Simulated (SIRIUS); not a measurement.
Consider HgTe.

Input file:

```
{
  "control": {
    "processing_unit": "cpu",
    "std_evp_solver_name": "lapack",
    "gen_evp_solver_name": "lapack",
    "verbosity": 2,
    "print_forces": true,
    "ortho_rf": true,
    "use_second_variation": true,
    "rmt_max": 3.0,
    "num_bands_to_print": 24,
    "save_wf": true
  },
  "parameters": {
    "electronic_structure_method": "full_potential_lapwlo",
    "xc_functionals": ["XC_GGA_X_PBE", "XC_GGA_C_PBE"],
    "core_relativity": "dirac",
    "valence_relativity": "iora",
    "num_fv_states": 36,
    "smearing": "fermi_dirac",
    "smearing_width": 0.0018374661,
    "pw_cutoff": 20,
    "gk_cutoff": 3.4,
    "lmax_apw": 11,
    "lmax_rho": 8,
    "lmax_pot": 8,
    "num_mag_dims": 0,
    "auto_rmt": 0,
    "ngridk": [7, 7, 7],
    "shiftk": [0, 0, 0],
    "num_dft_iter": 80,
    "energy_tol": 1e-07,
    "density_tol": 1e-05,
    "use_symmetry": true
  },
  "settings": {"tol_ne": 1e-10},
  "iterative_solver": {"type": "exact"},
  "mixer": {"type": "anderson", "beta": 0.5, "max_history": 8},
  "unit_cell": {
    "lattice_vectors": [[0.0, 6.0093290763, 6.0093290763], [6.0093290763, 0.0, 6.0093290763], [6.0093290763, 6.0093290763, 0.0]],
    "atom_types": ["Hg", "Te"],
    "atom_files": {"Hg": "Hg.json", "Te": "Te.json"},
    "atoms": {"Hg": [[-0.016479, 0.015817, 0.013217]], "Te": [[0.503239, 0.509031, 0.488978]]}
  }
}
```

Launched as:

```sh
OMP_NUM_THREADS=1 sirius.scf --input=sirius_start.json --output=start.json
OMP_NUM_THREADS=1 sirius.scf --input=sirius.json --output=output.json --task=1
```

Below, planes, directions and counts refer to the conventional cell (a = 4.50 Å, b = 4.50 Å, c = 4.50 Å, α = 60.00°, β = 60.00°, γ = 60.00°).

Space group P1.

Method: Kohn-Sham DFT of a periodic cell, PBE, all-electron FP-LAPW in SIRIUS 7.12.0.

What will maps of the electron density show?

Answer. Hg–Te (3.08 Å): ρ at the midpoint is about 0.24 e/Å³.
Hg–Te (3.17 Å): ρ is about 0.21 e/Å³ halfway.
Hg–Te (3.20 Å): ρ at the midpoint is about 0.2 e/Å³.
Hg–Te (3.28 Å): ρ is about 0.17 e/Å³ halfway.

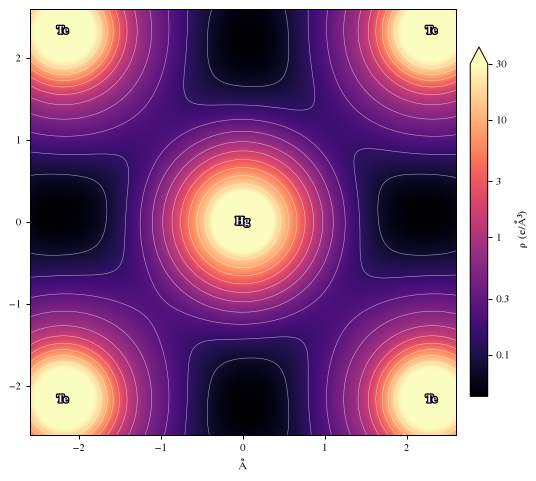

Computed electron density on the (101) plane of the conventional cell. 

The calculation treats all electrons.

Time and hardware: the PBE single point behind this (2 atoms in its input) took 3.1 min of wall time on one thread of Intel Xeon 6975P-C (Granite Rapids). The host was shared, so the time is rough.
